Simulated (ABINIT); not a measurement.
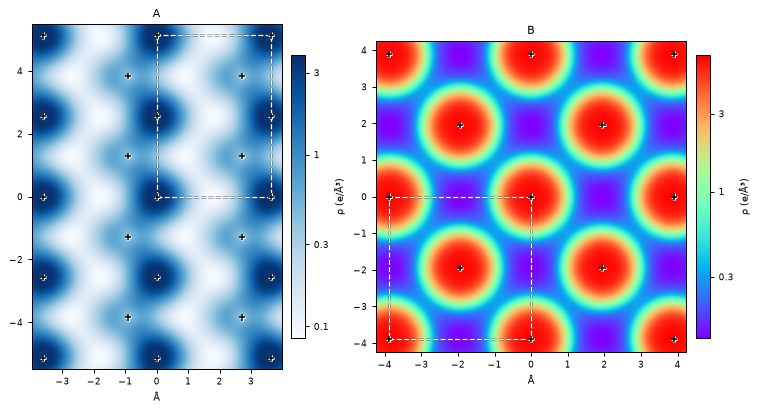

The valence charge density (pseudo) of 2 systems, each on a plane through atoms (crosses mark nuclei in the plane).

Theory: Kohn-Sham DFT of a periodic cell, PBEsol, JTH PAW PBE v2.0 in ABINIT.

System 1: BN, the (011) plane of the conventional cell. Space group F-43m; a cell that goes back to a database of computed crystals (as listed there, or changed since), not necessarily the ambient phase; computed pressure about −6 GPa in this cell.

```
N B
1.0
     3.62600    0.00000    0.00000
     0.00000    0.00000   -3.62600
     0.00000    3.62600    0.00000
N B
4 4
Direct
  0.25000 0.75000 0.25000
  0.75000 0.75000 0.75000
  0.75000 0.25000 0.25000
  0.25000 0.25000 0.75000
  0.50000 0.50000 0.00000
  0.00000 0.50000 0.50000
  0.00000 0.00000 0.00000
  0.50000 0.00000 0.50000
```

System 2: Pd, the (001) plane of the conventional cell. Space group Fm-3m; computed pressure about −3 GPa in this cell.

Q: Which map belongs to which system?

A: Panel A is system 1, BN: the plane holds N and B. B–N (1.57 Å): ρ is about 1.4 e/Å³ halfway. Panel B is system 2, Pd: the plane holds Pd. Pd–Pd (2.75 Å): ρ at the midpoint is about 0.3 e/Å³.

Wall times: PBEsol single point (2 atoms), 5.7 s on one thread of Arm Neoverse V2; PBEsol band structure, 96 s on one thread of Intel Xeon Platinum 8375C (Ice Lake). Launch command: `abinit run.abi > log 2>&1`. Each time covers all that its run computed. The hosts were shared with other jobs, which can slow a run.
